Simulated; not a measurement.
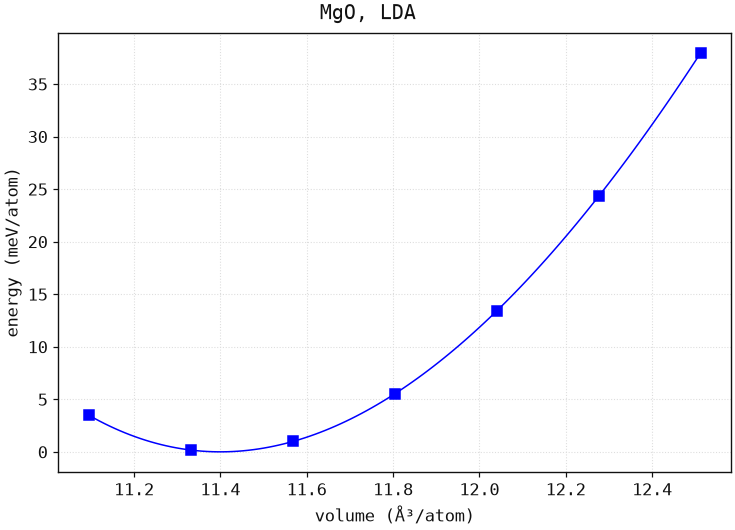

The figure shows the energy against volume for MgO, space group P6_3mc (No. 186).

Cell as given: a = 3.308 Å, b = 3.308 Å, c = 4.983 Å, α = 90.00°, β = 90.00°, γ = 120.00°; 4 atoms.

How it was computed, with an electronic-structure code: plane-wave DFT, no spin polarisation; energies at scaled volumes of the given cell, shape and fractions fixed, counted from the fit's minimum, third-order Birch-Murnaghan fit. Level: LDA.

| setting | value |
| --- | --- |
| k mesh | 9×9×6 |
| occupations | Fermi–Dirac |
| smearing width | 0.05 eV |
| potentials | built-in PAW |
| wave cutoff | 420 eV |
| density cutoff | 1680 eV |

This calculation gives: equilibrium volume 11.40 Å³/atom and bulk modulus 131 GPa.

Now the level changes from LDA to r2SCAN. The second calculation uses wave cutoff 500.0 eV. How do these quantities change?

The equilibrium volume rises from 11.40 to 11.75 Å³/atom (+3.1 %) and the bulk modulus falls from 131 to 127 GPa (−3.1 %).

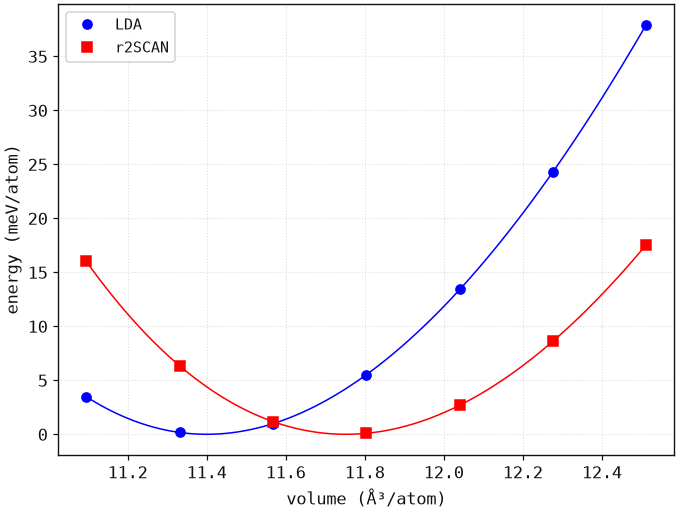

The two results together.

For both, limits of the calculation: the atomic fractions, and in a volume scan the shape, are frozen while scaling, which makes layered, chain and framework solids too stiff.

V0 and the bulk modulus come from third-order Birch–Murnaghan fits.

Wall times with 4 atoms in the input: LDA single point (7 runs), 2 to 3.5 s each; r2SCAN single point (7 runs), 5.3 to 6.6 s each; LDA equation of state, 18 s; r2SCAN equation of state, 41 s. They ran on one thread of Intel Xeon at 2.3 GHz. Each time covers all that its run computed. The hosts were shared with other jobs. The program was a development build.
